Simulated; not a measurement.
# Sm2SeO2 (P-3m1): reference runs

Reference runs on Sm2SeO2: the cell as given and a disturbed copy.

Everything below comes from runs of the program. Logs are shortened: lines on timing, memory, paths and dates and some standing lists are left out, and cuts for length are marked.

## (1) Starting point

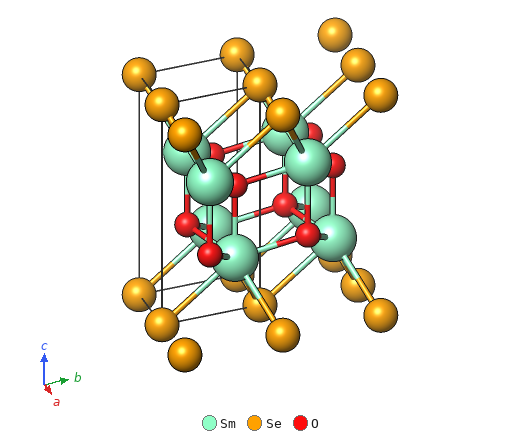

The structure, seen slightly off an axis (samarium green, selenium orange, oxygen red).

## (2) Single point, PBE, collinear spin, ferromagnetic start

Contents of input.yaml:

```yaml
crystal:
  lattice:
    - [3.916, 0.0, 0.0]
    - [-1.958, 3.3913554812, 0.0]
    - [0.0, 0.0, 6.912]
  atoms:
    - { symbol: Sm, position: [0.6666666667, 0.3333333333, 0.71], spin: 5.0 }
    - { symbol: Sm, position: [0.3333333333, 0.6666666667, 0.29], spin: 5.0 }
    - { symbol: Se, position: [0.0, 0.0, 0.0] }
    - { symbol: O, position: [0.6666666667, 0.3333333333, 0.38] }
    - { symbol: O, position: [0.3333333333, 0.6666666667, 0.62] }
hamiltonian:
  xc: pbe
  pseudopotentials: { kind: paw }
magnetization:
  spin_polarized: true
kpoints:
  mp_grid: { grid: [8, 8, 4] }
scf:
  occupations: { method: fermi_dirac, width: 0.05 }
output:
  forces: true
  stress: true
  eigenvalues: true
```

Potentials or basis: built-in PAW.

Run with:

```sh
$ dft run input.yaml --threads 2 --pin off --max-ram 5120MiB --backend cpu --events-out ev --progress --plain --runs-dir out
```

The program printed:

```text
Warning: where this run starts from atoms, the 4f shell of Sm (site 0, from 0) starts with a moment of 5.22 μB, by Hund's first rule and in the place of the 5.00 μB that the deck gives it, the electrons of either spin spread evenly over its orbitals. The first iterations hold it so, then one of them chooses the order of the orbitals in the run's own bands; that SCF has its whole band count from the start. From atoms the spins of two such shells start parallel, and a state with them opposed can lie lower; the other sense is tried behind the close alone, where the run goes by scf.lower_state_search: standard or full and nothing bars that. To start from spheres of the given moment, with no order chosen, type scf.initial_density.shell_occupations: []
Warning: where this run starts from atoms, the 4f shell of Sm (site 1, from 0) starts with a moment of 5.22 μB, by Hund's first rule and in the place of the 5.00 μB that the deck gives it, the electrons of either spin spread evenly over its orbitals. The first iterations hold it so, then one of them chooses the order of the orbitals in the run's own bands; that SCF has its whole band count from the start. From atoms the spins of two such shells start parallel, and a state with them opposed can lie lower; the other sense is tried behind the close alone, where the run goes by scf.lower_state_search: standard or full and nothing bars that. To start from spheres of the given moment, with no order chosen, type scf.initial_density.shell_occupations: []
Warning: RAYON_NUM_THREADS=2 ignored (pool sized by the plan → 2); use --threads N
band count auto-derived: 44 (N_el = 60.0; filled up to band 30; 42 by the electrons, moments and atoms)
Engine: dft, aarch64-unknown-linux-gnu
Pseudopotentials: kind: paw
Pseudopotential: Sm, paw, valence charge 16, recommended cutoff 420 eV (normal), Sm.paw
Pseudopotential: Se, paw, valence charge 16, recommended cutoff 420 eV (normal), Se.paw
Pseudopotential: O, paw, valence charge 6, recommended cutoff 420 eV (normal), O.paw
Functional definition: PBE
  parameter kappa = 0.804
  parameter beta = 0.06672455060314922
  exchange = pbe_x(kappa = kappa, mu = beta*pi^2/3)
  correlation = pbe_c(beta = beta)
Crystal: 5 atoms, lattice volume = 91.795 Å³
Basis set: ecut = 420 eV, 1823 PW (Γ), exchange–correlation on 54×54×96 points (8 copies of the dense FFT grid, shifted against one another)
Bands: 44, of which v1, the nominal top of the filled ones, is band 30 counted from 1 (29 counted from 0)
Symmetry: 12 space group operations
Space group: P-3m1 (ITA 164), of the structure as read, at distance tolerance 4.5e-5 Å
Magnetic group: BNS 164.85 (UNI 1315), of the structure as read, at distance tolerance 4.5e-5 Å
k-points: 35 of 256
Non-local potential: Sm, projectors of the file, l = 0: 3, l = 1: 2, l = 2: 2, l = 3: 3
Non-local potential: Se, projectors of the file, l = 0: 2, l = 1: 2, l = 2: 3, l = 3: 1
Non-local potential: O, projectors of the file, l = 0: 2, l = 1: 2, l = 2: 1
PAW form: soft (Blöchl's): semilocal exchange-correlation on the pseudo side does not see the compensation charge
PAW one-centre angular grid: Sm, 590 points (default); XC on 64 Gauss nodes
PAW one-centre angular grid: Se, 590 points (default); XC on 64 Gauss nodes
PAW one-centre angular grid: O, 110 points (default); XC on 64 Gauss nodes
Initial density: superposition of atomic densities (chi_scale 0.1, normalization cell, long waves kept (reshape's long-wave potential 0.05 eV rms))
Initial wavefunctions: pseudopotential atomic-orbital guess
Functional: x = pbe(κ = 0.804, μ = 0.2195149727645171), c = pbe(β = 0.06672455060314922)
SCF iter   1: F=—  HF=-23113.630456 eV  |F-HF|=—  |Δ(HF+E_count)|=         —  Δρ=5.90e-2 (↑5.90e-2 ↓3.17e-2)  dr2=9.10e0  dr2_m=2.69e-1  M=10.104 μB ∫|m|=11.287 μB  β_m=0.30  ethr=3.10e-3  ⟨swp⟩=5.7  Hψ=11213  notcnv=0  defer=14
preconditioner: auto → Kerker (q_TF=auto, 2.542 Å⁻¹)  [metal: Δε(μ)=0.005 eV  Ē_g=10.543 eV  σ=0.050 eV  W_gap=0.03  n_scr=22 (ndim 8)  ℏωp=26.3 eV  f_vac=0.000  D(μ)=5.87/eV (n_scr^D=66)]
spin=Collinear: Kerker preconditioning applied to the charge; magnetization (m = ρ↑ − ρ↓) channel mixes plain (no charge-response kernel on spin).
SCF iter   2: F=—  HF=-23106.078706 eV  |F-HF|=—  |Δ(HF+E_count)|=    7.55e0  Δρ=3.06e-2 (↑3.06e-2 ↓1.97e-2)  dr2=3.40e0  dr2_m=7.22e-2  M=10.042 μB ∫|m|=11.231 μB  β_m=0.44  ethr=3.10e-3  ⟨swp⟩=3.2  Hψ=6325  notcnv=0  defer=208
SCF iter   3: F=—  HF=-23101.933008 eV  |F-HF|=—  |Δ(HF+E_count)|=    4.15e0  Δρ=1.25e-2 (↑1.25e-2 ↓1.11e-2)  dr2=8.34e-1  dr2_m=1.25e-2  M=10.001 μB ∫|m|=11.264 μB  β_m=0.63  ethr=3.10e-3  ⟨swp⟩=3.4  Hψ=6151  notcnv=0  defer=206
SCF iter   4: F=—  HF=-23101.412398 eV  |F-HF|=—  |Δ(HF+E_count)|=   5.21e-1  Δρ=4.56e-3 (↑4.56e-3 ↓4.41e-3)  dr2=8.74e-2  dr2_m=1.40e-3  M=10.000 μB ∫|m|=11.308 μB  β_m=0.79  ethr=1.39e-3  ⟨swp⟩=3.5  Hψ=6342  notcnv=0  defer=226
SCF iter   5: F=—  HF=-23101.438156 eV  |F-HF|=—  |Δ(HF+E_count)|=         —  Δρ=4.42e-3 (↑4.42e-3 ↓2.20e-3)  dr2=3.44e-2  dr2_m=2.73e-3  M=10.000 μB ∫|m|=11.256 μB  β_m=0.79  ethr=1.46e-4  ⟨swp⟩=3.1  Hψ=5739  notcnv=0  defer=436
Mixer restart at iter 5: flushing history
SCF iter   6: F=—  HF=-23101.414023 eV  |F-HF|=—  |Δ(HF+E_count)|=   2.41e-2  Δρ=1.27e-3 (↑1.27e-3 ↓1.11e-3)  dr2=1.17e-2  dr2_m=8.70e-5  M=10.000 μB ∫|m|=11.244 μB  β_m=0.81  ethr=5.74e-5  ⟨swp⟩=2.6  Hψ=6131  notcnv=0  defer=452
SCF iter   7: F=—  HF=-23101.420231 eV  |F-HF|=—  |Δ(HF+E_count)|=   6.21e-3  Δρ=1.76e-3 (↑1.76e-3 ↓7.65e-4)  dr2=1.03e-2  dr2_m=4.43e-4  M=10.000 μB ∫|m|=11.216 μB  β_m=0.91  ethr=1.96e-5  ⟨swp⟩=2.3  Hψ=5005  notcnv=0  defer=452
SCF iter   8: F=—  HF=-23101.417096 eV  |F-HF|=—  |Δ(HF+E_count)|=   3.14e-3  Δρ=5.35e-4 (↑5.35e-4 ↓5.01e-4)  dr2=2.35e-3  dr2_m=4.78e-5  M=10.000 μB ∫|m|=11.187 μB  β_m=0.95  ethr=1.72e-5  ⟨swp⟩=2.6  Hψ=5427  notcnv=0  defer=452
SCF iter   9: F=—  HF=-23101.418973 eV  |F-HF|=—  |Δ(HF+E_count)|=         —  Δρ=1.18e-2 (↑1.18e-2 ↓4.49e-4)  dr2=3.03e-2  dr2_m=2.96e-2  M=10.000 μB ∫|m|=11.073 μB  β_m=0.95  ethr=3.91e-6  ⟨swp⟩=2.3  Hψ=4988  notcnv=0  defer=452
Mixer restart at iter 9: flushing history
iteration 9: the lowest order of the open f orbitals that was found in this iteration's bands is taken; no other order was found there
SCF iter  10: F=—  HF=-23101.521095 eV  |F-HF|=—  |Δ(HF+E_count)|=         —  Δρ=2.64e-3 (↑2.64e-3 ↓1.81e-3)  dr2=6.17e-3  dr2_m=1.93e-3  M=10.000 μB ∫|m|=10.991 μB  β_m=0.95  ethr=3.91e-6  ⟨swp⟩=3.2  Hψ=6724  notcnv=0  defer=452
Mixer restart at iter 10: flushing history
SCF iter  11: F=—  HF=-23101.526235 eV  |F-HF|=—  |Δ(HF+E_count)|=         —  Δρ=1.34e-3 (↑1.34e-3 ↓3.05e-4)  dr2=1.08e-3  dr2_m=3.15e-4  M=10.000 μB ∫|m|=10.976 μB  β_m=0.95  ethr=3.91e-6  ⟨swp⟩=2.2  Hψ=6124  notcnv=0  defer=467
Mixer restart at iter 11: flushing history
SCF iter  12: F=—  HF=-23101.527070 eV  |F-HF|=—  |Δ(HF+E_count)|=   8.35e-4  Δρ=8.82e-4 (↑8.82e-4 ↓4.91e-4)  dr2=6.51e-4  dr2_m=2.05e-4  M=10.000 μB ∫|m|=10.960 μB  β_m=0.94  ethr=1.80e-6  ⟨swp⟩=2.0  Hψ=5632  notcnv=0  defer=466
SCF iter  13: F=—  HF=-23101.527197 eV  |F-HF|=—  |Δ(HF+E_count)|=   1.26e-4  Δρ=6.19e-4 (↑6.19e-4 ↓1.11e-4)  dr2=2.02e-4  dr2_m=7.78e-5  M=10.000 μB ∫|m|=10.963 μB  β_m=0.97  ethr=1.09e-6  ⟨swp⟩=2.0  Hψ=5573  notcnv=0  defer=464
SCF iter  14: F=—  HF=-23101.527340 eV  |F-HF|=—  |Δ(HF+E_count)|=   1.43e-4  Δρ=3.31e-4 (↑3.31e-4 ↓2.34e-4)  dr2=1.58e-4  dr2_m=8.35e-6  M=10.000 μB ∫|m|=10.958 μB  β_m=0.97  ethr=3.36e-7  ⟨swp⟩=2.0  Hψ=5206  notcnv=0  defer=462
SCF iter  15: F=—  HF=-23101.527432 eV  |F-HF|=—  |Δ(HF+E_count)|=   9.21e-5  Δρ=1.20e-4 (↑1.20e-4 ↓5.66e-5)  dr2=1.14e-5  dr2_m=2.38e-6  M=10.000 μB ∫|m|=10.956 μB  β_m=0.99  ethr=2.64e-7  ⟨swp⟩=2.1  Hψ=4796  notcnv=0  defer=457
SCF iter  16: F=—  HF=-23101.527851 eV  |F-HF|=—  |Δ(HF+E_count)|=   4.19e-4  Δρ=6.24e-5 (↑6.24e-5 ↓1.44e-5)  dr2=2.39e-6  dr2_m=7.81e-7  M=10.000 μB ∫|m|=10.955 μB  β_m=0.99  ethr=1.90e-8  ⟨swp⟩=2.0  Hψ=5217  notcnv=0  defer=463
SCF iter  17: F=—  HF=-23101.527860 eV  |F-HF|=—  |Δ(HF+E_count)|=   9.20e-6  Δρ=2.68e-5 (↑2.68e-5 ↓1.00e-5)  dr2=1.97e-6  dr2_m=1.10e-7  M=10.000 μB ∫|m|=10.954 μB  β_m=0.84  ethr=3.99e-9  ⟨swp⟩=2.0  Hψ=5227  notcnv=0  defer=461
SCF iter  18: F=—  HF=-23101.527860 eV  |F-HF|=—  |Δ(HF+E_count)|=   6.52e-7  Δρ=1.14e-5 (↑1.14e-5 ↓6.38e-6)  dr2=5.06e-7  dr2_m=1.84e-8  M=10.000 μB ∫|m|=10.953 μB  β_m=0.92  ethr=3.28e-9  ⟨swp⟩=2.0  Hψ=5168  notcnv=0  defer=461
SCF iter  19: F=—  HF=-23101.527860 eV  |F-HF|=—  |Δ(HF+E_count)|=   5.01e-8  Δρ=3.07e-6 (↑3.07e-6 ↓2.35e-6)  dr2=2.98e-8  dr2_m=1.55e-9  M=10.000 μB ∫|m|=10.953 μB  β_m=0.96  ethr=8.44e-10  ⟨swp⟩=2.0  Hψ=4862  notcnv=0  defer=461
SCF iter  20: F=-23101.527860 eV  HF=-23101.527860 eV  |F-HF|=7.11e-8  |Δ(HF+E_count)|=   5.35e-8  Δρ=7.66e-6 (↑7.66e-6 ↓9.79e-7)  dr2=7.66e-8  dr2_m=1.05e-8  M=10.000 μB ∫|m|=10.954 μB  ethr=4.97e-11  ⟨swp⟩=9.8  Hψ=14881  notcnv=0
SCF 1 converged in 20 iterations: F = -23101.527860 eV  dr2 = 7.66e-8
SCF converged after 20 iterations
Magnetization: 10.0000 μB (35.0000 up, 25.0000 down)
Absolute magnetization: 10.9437 μB (∫|ρ↑−ρ↓|, with the PAW one-centre terms)
Spin contamination: 0.2338 ħ² per cell (⟨S²⟩ above its minimum at these occupations)
Per-site moments (μB) at R_I (Å): [(4.985880210725841, 0.940896), (4.985880210725839, 0.9408960000000002), (-0.20504514903007992, 1.2463798869521707), (-0.11960030874525733, 0.940896), (-0.11960030874525746, 0.9408960000000002)]
Free energy (F): -23101.527860 eV
Harris-Foulkes:  -23101.527860 eV  (|F-HF|=7.11e-8)
Internal energy: -23101.430607 eV  (E = F + TS)
E sigma→0 (E₀):  -23101.479233 eV
Entropy (-TS):   -0.097252 eV (-19.450 meV/atom)
Fermi energy:    11.285765 eV
--- Per-component energies (eV) ---
  E_band       = -296.367111
  E_kinetic    = 1160.390868
  E_local      = -5627.847439  (includes V_loc(G=0)·N_el)
  E_nonlocal   = 259.111597
  E_hartree    = 2427.163681
  E_xc         = -617.671944
  E_vxc        = -688.616111  (∫ρ·V_xc dr)
  E_paw        = -14656.569369  (= ΣΔE_a)
  E_vpaw       = -253.729802  (= ΣTr[D̂ρ^β])
  E_aug_tail   = 0.004256  (compensation charges beyond the density's cutoff)
  E_ewald      = -6046.012257
  E_smearing   = -0.097252  (= −TS)
  E_closure    = 0.000000  (closes the sum)
  Σ components = -23101.527860   (vs F -23101.527860, Δ=0.00e0)
--- Forces (eV/Å), atoms counted from 1 ---
  atom   1  Sm     0.00000000     0.00000000    -0.06458158
  atom   2  Sm    -0.00000000    -0.00000000     0.06458158
  atom   3  Se    -0.00000000    -0.00000000     0.00000000
  atom   4  O      0.00000000     0.00000000    -0.37976587
  atom   5  O      0.00000000    -0.00000000     0.37976587
  max |Σ_I F_I| component: 3.70e-17 eV/Å
--- Stress (GPa, compression-positive) ---
        2.321500       0.000000       0.000000
        0.000000       2.321500       0.000000
        0.000000      -0.000000       3.268759
  P = ⅓ Tr σ = 2.6373 GPa (26.373 kbar)
--- Band table (eV; the first three rows and the last of 70) ---
  k-point 0 ↑: bands = ["-35.0749", "-35.0749", "-35.0748", "-35.0585", "-35.0585", "-28.0368", "-27.9748", "-8.7669", "-7.3828", "-7.3811", "-7.3811", "-7.2725", "-7.2725", "-5.6147", "-4.9206", "-0.4076", "7.5998", "7.5998", "7.7439", "7.8071", "7.9935", "7.9935", "10.0806", "10.3839", "10.3839", "10.6912", "10.6912", "10.7675", "10.7732", "10.8530", "10.8530", "11.0738", "11.0738", "11.1062", "11.2723", "11.5866", "11.7723", "11.8086", "11.8086", "14.3766", "15.3374", "15.3374", "15.7945", "16.9042"]
  k-point 1 ↑: bands = ["-35.0749", "-35.0749", "-35.0748", "-35.0585", "-35.0585", "-28.0356", "-27.9760", "-8.7386", "-7.4506", "-7.3805", "-7.3805", "-7.2732", "-7.2732", "-5.6143", "-4.8488", "-0.4703", "7.5439", "7.5439", "7.5919", "8.0448", "8.0448", "8.2440", "9.7510", "10.3585", "10.3585", "10.7327", "10.7327", "10.7676", "10.7731", "10.8422", "10.8422", "11.0791", "11.0791", "11.1332", "11.2451", "11.5959", "11.6950", "11.8491", "11.8491", "14.6020", "15.5247", "15.5247", "15.9357", "16.5732"]
  k-point 2 ↑: bands = ["-35.0749", "-35.0749", "-35.0748", "-35.0585", "-35.0585", "-28.0343", "-27.9773", "-8.7079", "-7.5187", "-7.3798", "-7.3798", "-7.2738", "-7.2738", "-5.6139", "-4.7782", "-0.5333", "7.4981", "7.4981", "7.5503", "8.0857", "8.0857", "8.9772", "9.0148", "10.3381", "10.3381", "10.7677", "10.7729", "10.7752", "10.7752", "10.8239", "10.8239", "11.0840", "11.0840", "11.1698", "11.2056", "11.6023", "11.6463", "11.8953", "11.8953", "14.8792", "15.8284", "15.8614", "15.8614", "16.1243"]
  k-point 34 ↓: bands = ["-35.1040", "-35.1039", "-35.1028", "-35.0890", "-35.0889", "-25.6474", "-25.6373", "-8.0844", "-7.9880", "-6.0752", "-5.9275", "-5.7629", "-5.7273", "-3.5480", "-3.4467", "-0.2508", "7.2468", "7.7444", "7.9278", "8.4693", "8.5146", "9.2568", "9.5196", "9.7026", "9.7821", "14.0916", "14.1638", "14.2467", "14.4450", "14.5005", "14.6643", "14.7215", "14.7507", "14.7617", "14.8100", "14.8624", "14.9106", "14.9406", "14.9718", "15.5035", "15.9798", "16.9088", "17.0235", "18.1005"]
```

Run time: 33 s. Hardware: 2 threads of Arm Neoverse V1, shared host; peak memory 0.51 GiB.

What came out:

| Property | Result |
| --- | --- |
| Free energy | -23101.5279 eV |
| Pressure | 2.6 GPa |
| Band gap on the k mesh | none (metal or under the smearing width) |
| Net moment | 10.00 μB per cell |
| Absolute moment | 10.94 μB per cell |
| Site moments | Sm +4.99; Se -0.21; O -0.12 μB |

Stress tensor (GPa, compression positive):
```
2.32 0.00 0.00
0.00 2.32 0.00
0.00 0.00 3.27
```

Levels at points of the mesh, in eV from the Fermi level:
Spin up:
```csv
k point,band 33,band 34,band 35,band 36,band 37,band 38
"(0.00, 0.00, 0.00)",-0.21,-0.18,-0.01,0.30,0.49,0.52
"(0.00, 0.00, -0.50)",-0.20,-0.12,-0.08,0.32,0.36,0.61
"(0.00, -0.50, 0.00)",-0.13,-0.05,-0.03,-0.02,0.05,0.28
"(0.00, -0.50, -0.50)",-0.20,-0.19,-0.02,0.01,0.10,0.16
```
Spin down:
| k point | band 21 | band 22 | band 23 | band 24 | band 25 | band 26 | band 27 | band 28 | band 29 | band 30 |
| --- | --- | --- | --- | --- | --- | --- | --- | --- | --- | --- |
| (0.00, 0.00, 0.00) | -3.25 | -3.25 | -1.00 | -0.49 | -0.49 | 2.19 | 2.73 | 3.06 | 3.27 | 3.30 |
| (0.00, 0.00, -0.50) | -3.15 | -2.25 | -2.21 | -0.41 | -0.41 | 2.46 | 2.67 | 3.14 | 3.15 | 3.31 |
| (0.00, -0.50, 0.00) | -2.75 | -2.29 | -2.05 | -1.60 | -1.16 | 2.47 | 2.91 | 3.00 | 3.17 | 3.22 |
| (0.00, -0.50, -0.50) | -2.66 | -2.08 | -2.07 | -1.54 | -1.25 | 2.56 | 2.86 | 3.05 | 3.10 | 3.35 |

Caveat: the magnetic or orbital state may not be the lowest; spin-orbit coupling is left out, which moves the levels of the heavy elements; without U or exact exchange the place of the open f shell is unreliable, which can spoil levels, moments and volumes.

[end of part 1 of 2]
